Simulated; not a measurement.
# Ti: geometry relaxation (part 1 of 2)

System: Ti (slab, 14 atoms in the cell).
Method: DFT PBEsol, scalar-relativistic, plane waves, PAW, no spin polarisation.

The structure derives from an entry of the Crystallography Open Database. The input holds or restrains some coordinates. It belongs to a series of runs on one base structure; here: clean surface, atoms relaxed. Figures and captions count atoms from 1; the log counts them from 0 in places.

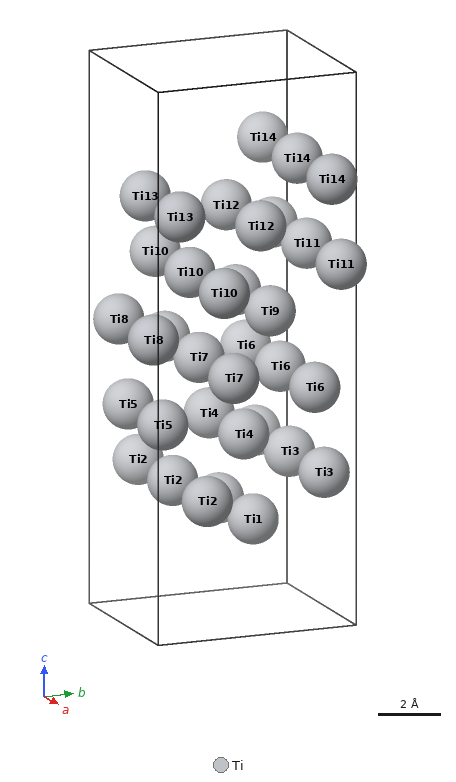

Figure 1. The starting structure (spheres-only view of the 2 × 1 repeat of the cell, with the vacuum cut short, seen slightly off an axis; atoms are numbered from 1 in the order of the input). An atom can appear more than once, as a periodic image.

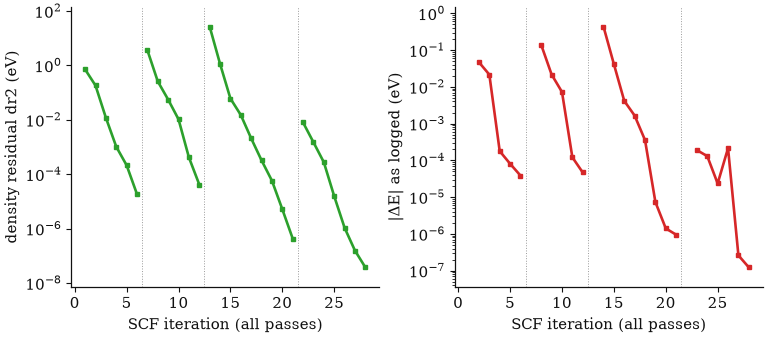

Figure 2. Convergence of the self-consistent field: density residual dr2 and size of the energy change against the SCF iteration. The dotted lines part the SCF passes of the relaxation: geometry steps, rejected trials and re-solves on a re-selected basis. The passes take 6, 6, 9 and 7 iterations.

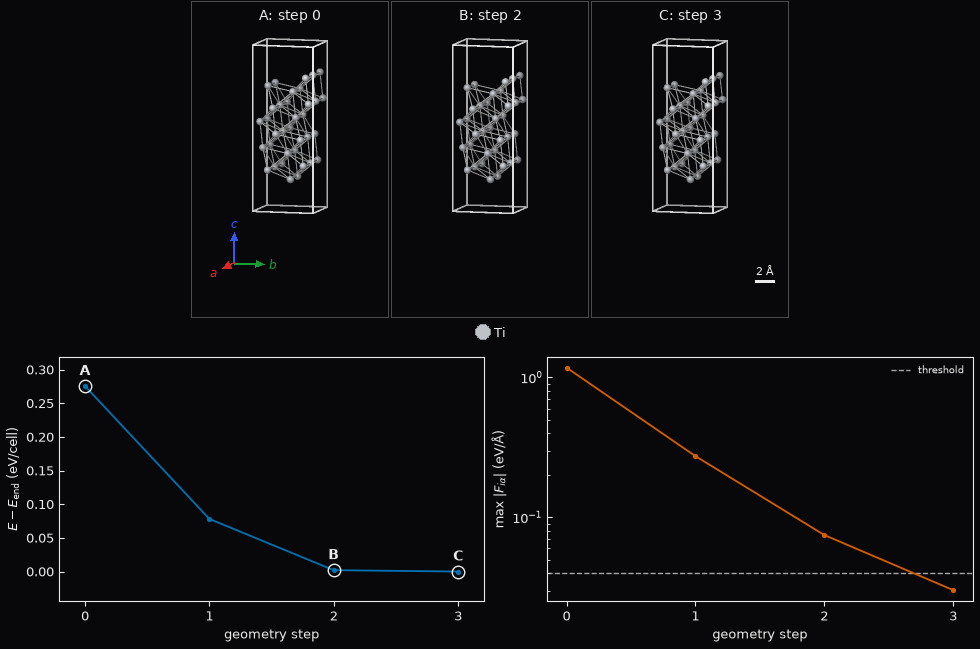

Figure 3. Frames of the restrained relaxation (ball-and-stick view of the 2 × 1 repeat of the cell, with the vacuum cut short, seen slightly off an axis) above the curves, on which the letters mark them (the first geometry is step 0 here and step 1 in the log).

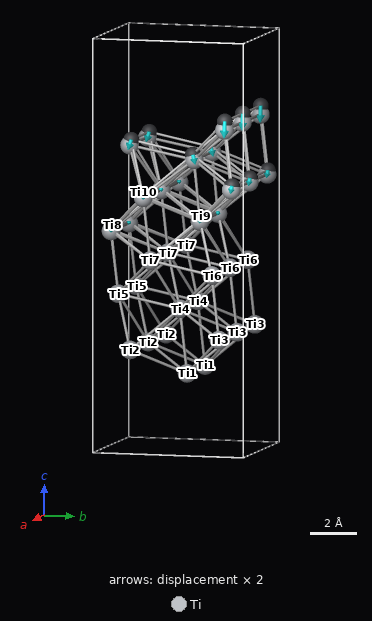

Figure 4. Start (faint) and end (solid) with the displacements as teal arrows, magnified 2 times (ball-and-stick view of the 2 × 1 repeat of the cell, with the vacuum cut short, seen slightly off an axis). Ti14 moves most: 0.39 Å. The cell doesn't change. Among the contacts that change: Ti11–Ti14 2.897 → 2.683 Å, Ti9–Ti12 2.897 → 2.757 Å, Ti12–Ti14 2.950 → 2.811 Å, Ti12–Ti13 2.897 → 3.024 Å. After 3 geometry steps the energy has fallen by 0.275 eV per cell of the calculation. The largest force component left free by the constraints goes from 1.2 to 0.03 eV/Å. (Atoms are counted from 1 in the order of the input.)

These pictures come from the run below.

### Input file
```yaml
crystal:
  lattice:
    - [2.94999786, 0.0, 0.0]
    - [0.0, 6.93296893, 0.0]
    - [0.0, 0.0, 29.5118231841]
  atoms:
    - { symbol: Ti, position: [0.5, 0.56684214, 0.3049625211] }
    - { symbol: Ti, position: [0.0, 0.2478948, 0.3439700209] }
    - { symbol: Ti, position: [0.0, 0.83842112, 0.3634737708] }
    - { symbol: Ti, position: [0.5, 0.51947378, 0.4024812605] }
    - { symbol: Ti, position: [0.5, 0.11000011, 0.4219850104] }
    - { symbol: Ti, position: [0.0, 0.79105276, 0.4609925002] }
    - { symbol: Ti, position: [0.0, 0.38157909, 0.4804962501] }
    - { symbol: Ti, position: [0.5, 0.06263174, 0.5195037499] }
    - { symbol: Ti, position: [0.5, 0.65315807, 0.5390074998] }
    - { symbol: Ti, position: [0.0, 0.33421072, 0.5780149896] }
    - { symbol: Ti, position: [0.0, 0.92473705, 0.5975187395] }
    - { symbol: Ti, position: [0.5, 0.6057897, 0.6365262292] }
    - { symbol: Ti, position: [0.5, 0.19631603, 0.6560299791] }
    - { symbol: Ti, position: [0.0, 0.87736868, 0.6950374789] }
basis:
  ecutwfc: 420.0
  fft_grid_basis: typed
kpoints:
  mp_grid: { grid: [9, 4, 1] }
hamiltonian:
  xc: pbesol
  pseudopotentials: { kind: paw }
scf:
  occupations: { method: gaussian, width: 0.1 }
output:
  forces: true
  eigenvalues: true
efield:
  axis: 3
  dipole_correction: true
  ramp_width: 0.04
relax:
  adjacent_minimum: "off"
  f_tol: 0.04
  max_steps: 40
  constraints: [{ sites: [0, 1, 2, 3, 4, 5, 6] }]
```

Launch command:
```bash
dft run input.yaml --threads 2 --pin off --max-ram 4423MiB --backend cpu --events-out ev --progress --plain --runs-dir out
```

### What the program printed
```
Engine: dft, x86_64-unknown-linux-gnu
Pseudopotentials: kind: paw
Pseudopotential: Ti, paw, valence charge 12, recommended cutoff 420 eV (normal), Ti.paw
Functional definition: PBEsol
  exchange = pbesol_x
  correlation = pbesol_c
Crystal: 14 atoms, lattice volume = 603.583 Å³
Basis set: ecut = 420 eV, 11745 PW (Γ), exchange–correlation on 40×96×400 points (8 copies of the dense FFT grid, shifted against one another)
Bands: 101, of which v1, the nominal top of the filled ones, is band 84 counted from 1 (83 counted from 0)
Symmetry: 2 space group operations
k-points: 15 of 36 (time reversal used)
Non-local potential: Ti, projectors of the file, l = 0: 3, l = 1: 2, l = 2: 3, l = 3: 1
PAW form: soft (Blöchl's): semilocal exchange-correlation on the pseudo side does not see the compensation charge
PAW frozen core: Ti, regenerated for the run's functional, and the local potential with it (the file was generated under x = pbe(κ = 0.804, μ = 0.2195149727645171), c = pbe(β = 0.06672455060314922))
PAW one-centre angular grid: Ti, 590 points (default); XC on 64 Gauss nodes
Initial density: superposition of atomic densities (neutral atoms: chi_scale 0, normalization atom), corrected by the library's trained network
Initial wavefunctions: pseudopotential atomic-orbital guess
Functional: x = pbesol(κ = 0.804, μ = 0.12345679012345678), c = pbesol(β = 0.046)
SCF iter   1: F=—  HF=-34628.192855 eV  |F-HF|=—  |Δ(HF+E_count)|=         —  Δρ=7.22e-3  dr2=7.09e-1  ethr=1.77e-3  p=0.000 e·Å  D=4.11e-10 V/Å  ΔV_dip=-0.00 eV  dr2_dipole=6.41e-8  V_vac-E_F(+/−)=3.63/3.63 eV  ⟨swp⟩=9.7  Hψ=7350  notcnv=0
efield: sawtooth ramp at fractional position 0.9800 (placed from the atoms, in the widest stretch of the axis that holds none; the zero of the levels goes with the place), width 0.0400; the density the first Hamiltonian is built on has a dipole p = 0.000 e·Å; the dipole correction subtracts the counter field D = 4.11e-10 V/Å, which shifts the + side's vacuum level by -0.00 eV against the − side's; the planar-averaged density in the ramp window peaks in size at 1.2e-5 e/Å³
preconditioner: auto → LDOS  [metal: Δε(μ)=0.009 eV  Ē_g=2.136 eV  σ=0.100 eV  W_gap=0.05  n_scr=90 (ndim 8)  ℏωp=11.3 eV  f_vac=0.518  D(μ)=20.22/eV (n_scr^D=144)  β→1.0]
SCF iter   2: F=—  HF=-34628.146260 eV  |F-HF|=—  |Δ(HF+E_count)|=   4.66e-2  Δρ=4.61e-3  dr2=1.82e-1  ethr=4.22e-4  p=0.000 e·Å  D=2.40e-5 V/Å  ΔV_dip=-0.00 eV  dr2_dipole=2.40e-6  V_vac-E_F(+/−)=3.62/3.62 eV  ⟨swp⟩=2.8  Hψ=2578  notcnv=0  defer=51
SCF iter   3: F=—  HF=-34628.124720 eV  |F-HF|=—  |Δ(HF+E_count)|=   2.15e-2  Δρ=9.21e-4  dr2=1.19e-2  ethr=1.08e-4  p=0.000 e·Å  D=9.60e-6 V/Å  ΔV_dip=-0.00 eV  dr2_dipole=1.90e-7  V_vac-E_F(+/−)=3.61/3.61 eV  ⟨swp⟩=2.2  Hψ=2233  notcnv=0  defer=51
SCF iter   4: F=—  HF=-34628.124542 eV  |F-HF|=—  |Δ(HF+E_count)|=   1.78e-4  Δρ=3.30e-4  dr2=1.02e-3  ethr=7.11e-6  p=0.000 e·Å  D=2.73e-6 V/Å  ΔV_dip=-0.00 eV  dr2_dipole=1.26e-7  V_vac-E_F(+/−)=3.59/3.59 eV  ⟨swp⟩=2.3  Hψ=1943  notcnv=0  defer=51
SCF iter   5: F=—  HF=-34628.124623 eV  |F-HF|=—  |Δ(HF+E_count)|=   8.08e-5  Δρ=1.43e-4  dr2=2.12e-4  ethr=6.08e-7  p=0.000 e·Å  D=2.79e-6 V/Å  ΔV_dip=-0.00 eV  dr2_dipole=7.05e-8  V_vac-E_F(+/−)=3.58/3.58 eV  ⟨swp⟩=2.4  Hψ=2055  notcnv=0  defer=51
SCF iter   6: F=-34628.124657 eV  HF=-34628.124661 eV  |F-HF|=4.03e-6  |Δ(HF+E_count)|=   3.86e-5  Δρ=4.49e-5  dr2=1.83e-5  ethr=2.38e-8  p=0.000 e·Å  D=6.74e-7 V/Å  ΔV_dip=-0.00 eV  dr2_dipole=2.23e-8  V_vac-E_F(+/−)=3.57/3.57 eV  ⟨swp⟩=16.1  Hψ=7144  notcnv=0
SCF 1 converged in 6 iterations: F = -34628.124657 eV  dr2 = 1.83e-5
  greatest PAW one-centre occupation: 0.999 electrons in one spin orbital (limit 2), on the Ti atom at site 3 (counted from 0), in its partial waves of l = 0
relax step   1: F+E_penalty+E_count = -34628.12465743 eV  Δ(F+E_penalty+E_count) = +0.000e0 eV  max|allowed force component| = 1.176e0 eV/Å  Δτ_max = 0.0000 Å  (6 SCF iters, dr2 threshold 4.00e-5 eV, accepted)
Initial density: handed on by an earlier stage of this run
Initial wavefunctions: those handed on with the density
iter 1 solved again at ethr=1.71e-3 eV; its pass at ethr=3.10e-3 eV (dr2=2.87e0 eV) is discarded
SCF iter   1: F=—  HF=-34628.488153 eV  |F-HF|=—  |Δ(HF+E_count)|=         —  Δρ=9.95e-3  dr2=3.62e0  ethr=1.71e-3  p=0.000 e·Å  D=7.63e-7 V/Å  ΔV_dip=-0.00 eV  dr2_dipole=3.08e-1  V_vac-E_F(+/−)=3.59/3.59 eV  ⟨swp⟩=1.1  Hψ=4864  notcnv=0  defer=31
efield: sawtooth ramp at fractional position 0.9800 (handed on by an earlier solve), width 0.0400; the density the first Hamiltonian is built on has a dipole p = 0.000 e·Å; the dipole correction subtracts the counter field D = 7.63e-7 V/Å, which shifts the + side's vacuum level by -0.00 eV against the − side's; the planar-averaged density in the ramp window peaks in size at 8.0e-7 e/Å³
preconditioner: auto → LDOS  [metal: Δε(μ)=0.001 eV  Ē_g=2.152 eV  σ=0.100 eV  W_gap=0.01  n_scr=90 (ndim 8)  ℏωp=11.3 eV  f_vac=0.526  D(μ)=22.08/eV (n_scr^D=174)  β→1.0]
SCF iter   2: F=—  HF=-34628.350604 eV  |F-HF|=—  |Δ(HF+E_count)|=   1.38e-1  Δρ=4.07e-3  dr2=2.58e-1  ethr=1.71e-3  p=0.019 e·Å  D=5.67e-3 V/Å  ΔV_dip=-0.17 eV  dr2_dipole=1.35e-3  V_vac-E_F(+/−)=3.41/3.57 eV  ⟨swp⟩=3.2  Hψ=2294  notcnv=0  defer=32
SCF iter   3: F=—  HF=-34628.329034 eV  |F-HF|=—  |Δ(HF+E_count)|=   2.16e-2  Δρ=1.68e-3  dr2=5.52e-2  ethr=1.54e-4  p=0.004 e·Å  D=1.10e-3 V/Å  ΔV_dip=-0.03 eV  dr2_dipole=5.78e-3  V_vac-E_F(+/−)=3.54/3.57 eV  ⟨swp⟩=2.7  Hψ=2841  notcnv=0  defer=37
SCF iter   4: F=—  HF=-34628.321797 eV  |F-HF|=—  |Δ(HF+E_count)|=   7.24e-3  Δρ=5.13e-4  dr2=1.04e-2  ethr=3.29e-5  p=0.003 e·Å  D=8.95e-4 V/Å  ΔV_dip=-0.03 eV  dr2_dipole=4.20e-3  V_vac-E_F(+/−)=3.55/3.57 eV  ⟨swp⟩=2.3  Hψ=2483  notcnv=0  defer=44
SCF iter   5: F=—  HF=-34628.321918 eV  |F-HF|=—  |Δ(HF+E_count)|=   1.21e-4  Δρ=1.53e-4  dr2=4.14e-4  ethr=6.19e-6  p=0.000 e·Å  D=1.04e-4 V/Å  ΔV_dip=-0.00 eV  dr2_dipole=1.59e-4  V_vac-E_F(+/−)=3.57/3.57 eV  ⟨swp⟩=1.9  Hψ=1848  notcnv=0  defer=42
SCF iter   6: F=-34628.321958 eV  HF=-34628.321965 eV  |F-HF|=7.34e-6  |Δ(HF+E_count)|=   4.68e-5  Δρ=6.23e-5  dr2=4.15e-5  ethr=5.14e-8  p=-0.001 e·Å  D=-3.56e-4 V/Å  ΔV_dip=0.01 eV  dr2_dipole=5.03e-7  V_vac-E_F(+/−)=3.58/3.57 eV  ⟨swp⟩=15.5  Hψ=7361  notcnv=0
SCF 2 converged in 6 iterations: F = -34628.321958 eV  dr2 = 4.15e-5
  greatest PAW one-centre occupation: 0.999 electrons in one spin orbital (limit 2), on the Ti atom at site 10 (counted from 0), in its partial waves of l = 0
relax step   2: F+E_penalty+E_count = -34628.32195789 eV  Δ(F+E_penalty+E_count) = -1.973e-1 eV  max|allowed force component| = 2.742e-1 eV/Å  Δτ_max = 0.1948 Å  (6 SCF iters, dr2 threshold 8.64e-5 eV, accepted)
SCF iter   1: F=—  HF=-34628.879436 eV  |F-HF|=—  |Δ(HF+E_count)|=         —  Δρ=1.81e-2  dr2=2.66e1  ethr=3.10e-3  p=-0.001 e·Å  D=-3.56e-4 V/Å  ΔV_dip=0.01 eV  dr2_dipole=4.21e0  V_vac-E_F(+/−)=3.60/3.59 eV  ⟨swp⟩=5.0  Hψ=3507  notcnv=0  defer=3
efield: sawtooth ramp at fractional position 0.9800 (handed on by an earlier solve), width 0.0400; the density the first Hamiltonian is built on has a dipole p = -0.001 e·Å; the dipole correction subtracts the counter field D = -3.56e-4 V/Å, which shifts the + side's vacuum level by +0.01 eV against the − side's; the planar-averaged density in the ramp window peaks in size at 2.4e-6 e/Å³
preconditioner: auto → LDOS  [metal: Δε(μ)=0.006 eV  Ē_g=2.194 eV  σ=0.100 eV  W_gap=0.03  n_scr=90 (ndim 8)  ℏωp=11.3 eV  f_vac=0.533  D(μ)=21.45/eV (n_scr^D=164)  β→1.0]
SCF iter   2: F=—  HF=-34628.445672 eV  |F-HF|=—  |Δ(HF+E_count)|=   4.34e-1  Δρ=5.64e-3  dr2=1.14e0  ethr=3.10e-3  p=0.042 e·Å  D=1.27e-2 V/Å  ΔV_dip=-0.37 eV  dr2_dipole=6.12e-1  V_vac-E_F(+/−)=3.23/3.60 eV  ⟨swp⟩=2.0  Hψ=1963  notcnv=0  defer=46
SCF iter   3: F=—  HF=-34628.404199 eV  |F-HF|=—  |Δ(HF+E_count)|=   4.15e-2  Δρ=2.03e-3  dr2=6.04e-2  ethr=6.80e-4  p=0.013 e·Å  D=3.91e-3 V/Å  ΔV_dip=-0.12 eV  dr2_dipole=6.20e-3  V_vac-E_F(+/−)=3.46/3.58 eV  ⟨swp⟩=2.1  Hψ=2082  notcnv=0  defer=47
SCF iter   4: F=—  HF=-34628.400056 eV  |F-HF|=—  |Δ(HF+E_count)|=   4.14e-3  Δρ=9.29e-4  dr2=1.50e-2  ethr=3.59e-5  p=0.010 e·Å  D=2.92e-3 V/Å  ΔV_dip=-0.09 eV  dr2_dipole=2.30e-3  V_vac-E_F(+/−)=3.49/3.57 eV  ⟨swp⟩=2.9  Hψ=2698  notcnv=0  defer=47
SCF iter   5: F=—  HF=-34628.398408 eV  |F-HF|=—  |Δ(HF+E_count)|=   1.65e-3  Δρ=3.60e-4  dr2=2.07e-3  ethr=8.91e-6  p=0.005 e·Å  D=1.50e-3 V/Å  ΔV_dip=-0.04 eV  dr2_dipole=2.34e-4  V_vac-E_F(+/−)=3.53/3.57 eV  ⟨swp⟩=2.0  Hψ=1886  notcnv=0  defer=47
SCF iter   6: F=—  HF=-34628.398052 eV  |F-HF|=—  |Δ(HF+E_count)|=   3.56e-4  Δρ=1.19e-4  dr2=3.22e-4  ethr=1.23e-6  p=0.001 e·Å  D=3.20e-4 V/Å  ΔV_dip=-0.01 eV  dr2_dipole=6.39e-5  V_vac-E_F(+/−)=3.56/3.57 eV  ⟨swp⟩=2.2  Hψ=1970  notcnv=0  defer=47
SCF iter   7: F=—  HF=-34628.398060 eV  |F-HF|=—  |Δ(HF+E_count)|=   7.36e-6  Δρ=5.48e-5  dr2=5.76e-5  ethr=1.92e-7  p=-0.002 e·Å  D=-6.54e-4 V/Å  ΔV_dip=0.02 eV  dr2_dipole=2.55e-6  V_vac-E_F(+/−)=3.59/3.57 eV  ⟨swp⟩=2.3  Hψ=1917  notcnv=0  defer=47
SCF iter   8: F=—  HF=-34628.398061 eV  |F-HF|=—  |Δ(HF+E_count)|=   1.41e-6  Δρ=1.83e-5  dr2=5.13e-6  ethr=3.43e-8  p=-0.003 e·Å  D=-1.00e-3 V/Å  ΔV_dip=0.03 eV  dr2_dipole=2.37e-7  V_vac-E_F(+/−)=3.60/3.57 eV  ⟨swp⟩=2.1  Hψ=1890  notcnv=0  defer=47
SCF iter   9: F=-34628.398062 eV  HF=-34628.398062 eV  |F-HF|=1.45e-7  |Δ(HF+E_count)|=   9.50e-7  Δρ=5.68e-6  dr2=4.30e-7  ethr=2.80e-9  p=-0.004 e·Å  D=-1.09e-3 V/Å  ΔV_dip=0.03 eV  dr2_dipole=1.10e-7  V_vac-E_F(+/−)=3.60/3.57 eV  ⟨swp⟩=16.4  Hψ=6290  notcnv=0
SCF 3 converged in 9 iterations: F = -34628.398062 eV  dr2 = 4.30e-7
relax step   3: F+E_penalty+E_count = -34628.39806233 eV  Δ(F+E_penalty+E_count) = -7.610e-2 eV  max|allowed force component| = 7.486e-2 eV/Å  Δτ_max = 0.1948 Å  (9 SCF iters, dr2 threshold 4.70e-6 eV, accepted)
```

Run time: the PBEsol relaxation behind this (14 atoms in its input) needed 3.5 min of wall time on 2 threads of Intel Xeon Platinum 8259CL (Skylake/Cascade Lake), with a peak memory of 1.4 GiB. The host was shared with other jobs. The program was a development build.
